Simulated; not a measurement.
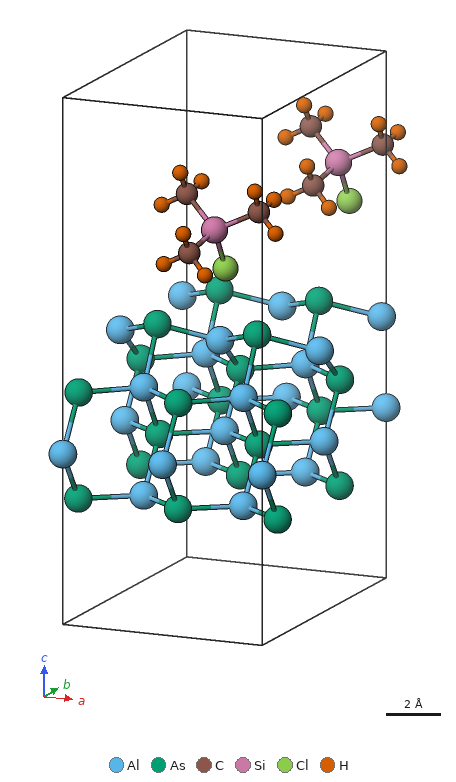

Fig. 1: The input geometry (ball-and-stick view of the cell of the calculation, with the vacuum cut short, seen slightly off an axis). An atom can appear more than once, as a periodic image.

## Run report: Al₁₆SiAs₁₆H₉C₃Cl, single-point calculation (part 1 of 2)

- system: Al₁₆SiAs₁₆H₉C₃Cl (slab, 46 atoms in the cell)
- method: DFT PBE, scalar-relativistic, plane waves, PAW, no spin polarisation

The structure derives from an entry of the Crystallography Open Database. It belongs to a series of runs on one base structure; here: the whole at its places in the relaxed adsorbed structure.

**Input**
```yaml
crystal:
  lattice:
    - [8.1000684671, 0.0, 0.0]
    - [0.0, 11.4552266823, 0.0]
    - [0.0, 0.0, 27.8997513503]
  atoms:
    - { symbol: Al, position: [0.25, 0.75, 0.2867409067] }
    - { symbol: Al, position: [0.25, 0.25, 0.2867409067] }
    - { symbol: Al, position: [0.75, 0.75, 0.2867409067] }
    - { symbol: Al, position: [0.75, 0.25, 0.2867409067] }
    - { symbol: As, position: [0.5, 0.125, 0.2867409067] }
    - { symbol: As, position: [0.5, 0.625, 0.2867409067] }
    - { symbol: As, position: [0.0, 0.125, 0.2867409067] }
    - { symbol: As, position: [0.0, 0.625, 0.2867409067] }
    - { symbol: Al, position: [0.5, 0.5, 0.3593228122] }
    - { symbol: Al, position: [0.5, 0.0, 0.3593228122] }
    - { symbol: Al, position: [0.0, 0.5, 0.3593228122] }
    - { symbol: Al, position: [0.0, 0.0, 0.3593228122] }
    - { symbol: As, position: [0.75, 0.875, 0.3593228122] }
    - { symbol: As, position: [0.75, 0.375, 0.3593228122] }
    - { symbol: As, position: [0.25, 0.875, 0.3593228122] }
    - { symbol: As, position: [0.25, 0.375, 0.3593228122] }
    - { symbol: Al, position: [0.7500624145, 0.2509564171, 0.4352795194] }
    - { symbol: Al, position: [0.7501441755, 0.7507728023, 0.4351598079] }
    - { symbol: Al, position: [0.2501220889, 0.2508173046, 0.4352735578] }
    - { symbol: Al, position: [0.2501377705, 0.751201804, 0.4353202831] }
    - { symbol: As, position: [0.000322044, 0.6274488087, 0.4321170998] }
    - { symbol: As, position: [3.88065e-05, 0.1272505038, 0.4321643296] }
    - { symbol: As, position: [0.4999296861, 0.6274502114, 0.4321205966] }
    - { symbol: As, position: [0.500161892, 0.1271816173, 0.4321886801] }
    - { symbol: Al, position: [-0.0001757938, -0.0356640296, 0.4876429666] }
    - { symbol: Al, position: [0.000101542, 0.4635147043, 0.4870365583] }
    - { symbol: Al, position: [0.5006151667, -0.0355928404, 0.4877603465] }
    - { symbol: Al, position: [0.5001018794, 0.4635355094, 0.4870530838] }
    - { symbol: As, position: [0.2500969996, 0.360726359, 0.5116817405] }
    - { symbol: As, position: [0.2501737444, 0.861138285, 0.5118407144] }
    - { symbol: As, position: [0.7501035981, 0.3608567388, 0.5116369933] }
    - { symbol: As, position: [0.750276812, 0.8602951057, 0.5115819593] }
    - { symbol: C, position: [0.9519865306, 1.0509478528, 0.7145179466] }
    - { symbol: Si, position: [0.7447559439, 1.026598359, 0.6862817092] }
    - { symbol: C, position: [0.5735900001, 1.0788688606, 0.7261251298] }
    - { symbol: C, position: [0.7149073446, 0.8705788146, 0.6682157833] }
    - { symbol: Cl, position: [0.736438518, 1.128338704, 0.6237778513] }
    - { symbol: H, position: [0.96349479, 0.999814466, 0.7477215224] }
    - { symbol: H, position: [1.0516692549, 1.0243121565, 0.6901818738] }
    - { symbol: H, position: [0.9702363451, 1.1434046486, 0.7234516598] }
    - { symbol: H, position: [0.4531094741, 1.0689079294, 0.7085422875] }
    - { symbol: H, position: [0.5712745157, 1.0284645579, 0.7596754629] }
    - { symbol: H, position: [0.5894794893, 1.1714201027, 0.7352785268] }
    - { symbol: H, position: [0.7201610554, 0.8132521837, 0.6998116691] }
    - { symbol: H, position: [0.8109626799, 0.8424825401, 0.6429446553] }
    - { symbol: H, position: [0.5947527994, 0.8578972252, 0.6507378571] }
basis:
  ecutwfc: 420
kpoints:
  mp_grid: { grid: [2, 2, 1] }
hamiltonian:
  xc: pbe
scf:
  occupations: { method: gaussian, width: 0.05 }
output:
  forces: true
  eigenvalues: true
  write_density: true
  volumetric_format: npy
efield:
  axis: 3
  dipole_correction: true
  ramp_width: 0.04
```

Run on 4 threads of Intel Xeon @ 2.50GHz (Skylake/Cascade Lake), 64 GiB of memory available, shared host.

Launch command:
```bash
dft run input.yaml --threads 4 --pin off --max-ram 10240MiB --backend cpu --events-out ev --progress --plain --runs-dir out
```

**What the program printed**
```
Engine: dft, x86_64-unknown-linux-gnu
Pseudopotentials: kind: paw
Pseudopotential: Al, paw, valence charge 3, recommended cutoff 420 eV (normal), Al.paw
Pseudopotential: As, paw, valence charge 15, recommended cutoff 420 eV (normal), As.paw
Pseudopotential: C, paw, valence charge 4, recommended cutoff 420 eV (normal), C.paw
Pseudopotential: Si, paw, valence charge 4, recommended cutoff 420 eV (normal), Si.paw
Pseudopotential: Cl, paw, valence charge 7, recommended cutoff 420 eV (normal), Cl.paw
Pseudopotential: H, paw, valence charge 1, recommended cutoff 420 eV (normal), H.paw
Functional definition: PBE
  parameter kappa = 0.804
  parameter beta = 0.06672455060314922
  exchange = pbe_x(kappa = kappa, mu = beta*pi^2/3)
  correlation = pbe_c(beta = beta)
Crystal: 46 atoms, lattice volume = 2588.765 Å³
Basis set: ecut = 420 eV, 50677 PW (Γ), exchange–correlation on 120×160×384 points (8 copies of the dense FFT grid, shifted against one another)
Bands: 206, of which v1, the nominal top of the filled ones, is band 160 counted from 1 (159 counted from 0)
Symmetry: 1 space group operations
Space group: P1 (ITA 1), of the structure as read, at distance tolerance 1.4e-4 Å
k-points: 4
Non-local potential: Al, projectors of the file, l = 0: 2, l = 1: 2, l = 2: 1
Non-local potential: As, projectors of the file, l = 0: 2, l = 1: 2, l = 2: 3, l = 3: 1
Non-local potential: C, projectors of the file, l = 0: 2, l = 1: 2, l = 2: 1
Non-local potential: Si, projectors of the file, l = 0: 2, l = 1: 2, l = 2: 2
Non-local potential: Cl, projectors of the file, l = 0: 2, l = 1: 2, l = 2: 2
Non-local potential: H, projectors of the file, l = 0: 2, l = 1: 1
PAW form: soft (Blöchl's): semilocal exchange-correlation on the pseudo side does not see the compensation charge
PAW one-centre angular grid: Al, 110 points (default); XC on 64 Gauss nodes
PAW one-centre angular grid: As, 590 points (default); XC on 64 Gauss nodes
PAW one-centre angular grid: C, 110 points (default); XC on 64 Gauss nodes
PAW one-centre angular grid: Si, 110 points (default); XC on 64 Gauss nodes
PAW one-centre angular grid: Cl, 110 points (default); XC on 64 Gauss nodes
PAW one-centre angular grid: H, 110 points (default); XC on 64 Gauss nodes
Initial density: superposition of atomic densities (neutral atoms: chi_scale 0, normalization atom), corrected by the library's trained network
Initial wavefunctions: pseudopotential atomic-orbital guess
Functional: x = pbe(κ = 0.804, μ = 0.2195149727645171), c = pbe(β = 0.06672455060314922)
SCF iter   1: F=—  HF=-88918.160807 eV  |F-HF|=—  |Δ(HF+E_count)|=         —  Δρ=1.52e-3  dr2=2.29e-1  ethr=1.77e-3  p=0.127 e·Å  D=8.88e-3 V/Å  ΔV_dip=-0.25 eV  dr2_dipole=1.39e-2  V_vac-E_F(+/−)=4.21/4.46 eV  ⟨swp⟩=7.0  Hψ=3548  notcnv=0  defer=18
efield: sawtooth ramp at fractional position 0.0032 (placed from the atoms, in the widest stretch of the axis that holds none; the zero of the levels goes with the place), width 0.0400; the density the first Hamiltonian is built on has a dipole p = 0.127 e·Å; the dipole correction subtracts the counter field D = 8.88e-3 V/Å, which shifts the + side's vacuum level by -0.25 eV against the − side's; the planar-averaged density in the ramp window peaks in size at 2.1e-5 e/Å³
preconditioner: auto → Resta (q_TF=auto, 1.926 Å⁻¹)  ε∞=2.2  [insulator: Δε(μ)=0.963 eV  Ē_g=8.407 eV  σ=0.050 eV  W_gap=1.00  n_scr=330 (ndim 8)  ℏωp=9.2 eV  f_vac=0.596  D(μ)=0.00/eV (n_scr^D=0)  ε∞_Penn≈2.2  vacuum switching on, ρ_ref=5.1e-3 e/Å³]
SCF iter   2: F=—  HF=-88918.157722 eV  |F-HF|=—  |Δ(HF+E_count)|=   3.08e-3  Δρ=8.65e-4  dr2=1.42e-1  ethr=7.15e-5  p=0.035 e·Å  D=2.43e-3 V/Å  ΔV_dip=-0.07 eV  dr2_dipole=5.25e-2  V_vac-E_F(+/−)=4.26/4.33 eV  ⟨swp⟩=2.0  Hψ=1280  notcnv=0  defer=160
SCF iter   3: F=—  HF=-88918.154175 eV  |F-HF|=—  |Δ(HF+E_count)|=   3.55e-3  Δρ=5.81e-4  dr2=8.88e-2  ethr=4.42e-5  p=0.237 e·Å  D=1.66e-2 V/Å  ΔV_dip=-0.46 eV  dr2_dipole=2.39e-2  V_vac-E_F(+/−)=3.95/4.41 eV  ⟨swp⟩=2.0  Hψ=862  notcnv=0  defer=160
SCF iter   4: F=—  HF=-88918.149681 eV  |F-HF|=—  |Δ(HF+E_count)|=   4.49e-3  Δρ=2.98e-4  dr2=1.05e-2  ethr=2.78e-5  p=0.203 e·Å  D=1.42e-2 V/Å  ΔV_dip=-0.40 eV  dr2_dipole=1.37e-3  V_vac-E_F(+/−)=3.96/4.36 eV  ⟨swp⟩=1.0  Hψ=948  notcnv=0  defer=160
SCF iter   5: F=—  HF=-88918.151232 eV  |F-HF|=—  |Δ(HF+E_count)|=   1.55e-3  Δρ=1.12e-4  dr2=8.63e-4  ethr=3.29e-6  p=0.207 e·Å  D=1.44e-2 V/Å  ΔV_dip=-0.40 eV  dr2_dipole=4.51e-5  V_vac-E_F(+/−)=3.94/4.34 eV  ⟨swp⟩=2.0  Hψ=828  notcnv=0  defer=160
SCF iter   6: F=—  HF=-88918.151507 eV  |F-HF|=—  |Δ(HF+E_count)|=   2.75e-4  Δρ=4.09e-5  dr2=5.97e-5  ethr=2.70e-7  p=0.210 e·Å  D=1.47e-2 V/Å  ΔV_dip=-0.41 eV  dr2_dipole=1.97e-7  V_vac-E_F(+/−)=3.92/4.33 eV  ⟨swp⟩=2.0  Hψ=918  notcnv=0  defer=160
SCF iter   7: F=—  HF=-88918.152248 eV  |F-HF|=—  |Δ(HF+E_count)|=   7.41e-4  Δρ=1.34e-5  dr2=6.30e-6  ethr=1.87e-8  p=0.211 e·Å  D=1.47e-2 V/Å  ΔV_dip=-0.41 eV  dr2_dipole=1.40e-7  V_vac-E_F(+/−)=3.92/4.33 eV  ⟨swp⟩=2.0  Hψ=975  notcnv=0  defer=160
SCF iter   8: F=—  HF=-88918.152262 eV  |F-HF|=—  |Δ(HF+E_count)|=   1.34e-5  Δρ=4.11e-6  dr2=5.02e-7  ethr=1.97e-9  p=0.210 e·Å  D=1.47e-2 V/Å  ΔV_dip=-0.41 eV  dr2_dipole=2.96e-10  V_vac-E_F(+/−)=3.92/4.33 eV  ⟨swp⟩=2.0  Hψ=975  notcnv=0  defer=160
SCF iter   9: F=-88918.152264 eV  HF=-88918.152264 eV  |F-HF|=9.20e-8  |Δ(HF+E_count)|=   1.82e-6  Δρ=1.06e-6  dr2=5.66e-8  ethr=3.13e-11  p=0.210 e·Å  D=1.47e-2 V/Å  ΔV_dip=-0.41 eV  dr2_dipole=1.65e-10  V_vac-E_F(+/−)=3.92/4.33 eV  ⟨swp⟩=19.8  Hψ=4873  notcnv=0
SCF 1 converged in 9 iterations: F = -88918.152264 eV  dr2 = 5.66e-8
  greatest PAW one-centre occupation: 0.999 electrons in one spin orbital (limit 2), on the As atom at site 30 (counted from 0), in its partial waves of l = 2
SCF converged after 9 iterations
Free energy (F): -88918.152264 eV
Harris-Foulkes:  -88918.152264 eV  (|F-HF|=9.20e-8)
Internal energy: -88918.152264 eV  (E = F + TS)
E sigma→0 (E₀):  -88918.152264 eV
Fermi energy:    -0.719657 eV
Dipole field:    D = 0.014670 V/Å  (p = 0.209871 e·Å, saw-weighted, corrected)
Work function:   Φ+ = 3.9220 eV   Φ− = 4.3313 eV
Levels:          The Fermi level and band energies are counted from a zero that moves with the ramp; work functions are not
--- Per-component energies (eV) ---
  E_band       = -6658.277068
  E_kinetic    = 2588.306670
  E_local      = -217017.142805  (includes V_loc(G=0)·N_el)
  E_nonlocal   = -10411.808298
  E_hartree    = 108352.309050
  E_xc         = -2272.585419
  E_vxc        = -2158.038048  (∫ρ·V_xc dr)
  E_paw        = -38318.204142  (= ΣΔE_a)
  E_vpaw       = 3622.984715  (= ΣTr[D̂ρ^β])
  E_aug_tail   = -0.011992  (compensation charges beyond the density's cutoff)
  E_efield     = 0.001539  (sawtooth field / dipole correction)
  E_vefield    = 12.814840  (∫n·V_field dr)
  E_ewald      = 68160.983133
  E_smearing   = -0.000000  (= −TS)
  E_closure    = 0.000000  (closes the sum)
  Σ components = -88918.152264   (vs F -88918.152264, Δ=0.00e0)
--- Forces (eV/Å), atoms counted from 1 ---
  atom   1  Al     0.00007595    -1.13612304     1.39791975
  atom   2  Al     0.00010144    -1.13268829     1.39776360
  atom   3  Al     0.00011001    -1.13173236     1.39839190
  atom   4  Al     0.00019860    -1.13131867     1.39460434
  atom   5  As     0.00029664     0.40331883    -1.20442103
  atom   6  As     0.00041838     0.40473841    -1.20929745
  atom   7  As    -0.00009704     0.40356965    -1.20515297
  atom   8  As    -0.00032357     0.40456717    -1.20938130
  atom   9  Al    -0.00404161     0.39449513     0.05470273
  atom  10  Al     0.00056081     0.39050768     0.05845164
  atom  11  Al     0.00503485     0.39435047     0.05449952
  atom  12  Al     0.00004472     0.39070196     0.05713246
  atom  13  As     0.00051369     0.34178944    -0.25400862
  atom  14  As     0.00026565     0.33954478    -0.24573017
  atom  15  As     0.00051394     0.34496573    -0.23997939
  atom  16  As     0.00096175     0.33370217    -0.24364797
  atom  17  Al     0.00001745    -0.00078582    -0.00115573
  atom  18  Al     0.00009718    -0.00010805    -0.00046361
  atom  19  Al    -0.00004842     0.00021644    -0.00084949
  atom  20  Al    -0.00012469     0.00000575     0.00084265
  atom  21  As    -0.00065475    -0.00047503    -0.00122364
  atom  22  As    -0.00034865     0.00043681     0.00034385
  atom  23  As     0.00062558    -0.00037658    -0.00115780
  atom  24  As     0.00031865     0.00041499     0.00038657
  atom  25  Al    -0.00052110    -0.00025232     0.00059891
  atom  26  Al     0.00019899    -0.00025388     0.00066346
  atom  27  Al     0.00067780     0.00011113     0.00135943
  atom  28  Al    -0.00020427    -0.00027272     0.00078824
  atom  29  As     0.00001416     0.00060697     0.00041345
  atom  30  As    -0.00009712    -0.00045552     0.00033199
  atom  31  As    -0.00008971    -0.00037387     0.00185377
  atom  32  As    -0.00017169    -0.00050448     0.00020959
  atom  33  C     -0.00208777    -0.00388085    -0.00599928
  atom  34  Si    -0.01872909     0.00059715    -0.00524085
  atom  35  C      0.00816198    -0.00517911     0.00234695
  atom  36  C      0.00507824     0.01084281     0.00047753
  atom  37  Cl     0.00612994    -0.00576312    -0.00063471
  atom  38  H     -0.00159271    -0.00177176    -0.00073006
  atom  39  H      0.00071934    -0.00148280    -0.00090882
  atom  40  H     -0.00067056     0.00112807    -0.00185671
  atom  41  H      0.00024300    -0.00358167    -0.00100859
  atom  42  H     -0.00276307    -0.00036549     0.00331174
  atom  43  H      0.00266507    -0.00015183    -0.00054632
  atom  44  H     -0.00077249    -0.00191884    -0.00148293
  atom  45  H     -0.00148098    -0.00139944     0.00343790
  atom  46  H      0.00077633     0.00045870     0.00404338
  max |Σ_I F_I| component: 1.45e-4 eV/Å
--- Band table (eV) ---
```

The PBE single point behind this (46 atoms in its input) took 66 s (wall time) on 4 threads of Intel Xeon Platinum 8259CL (Skylake/Cascade Lake). The machine was shared with other jobs. The program was a development build.
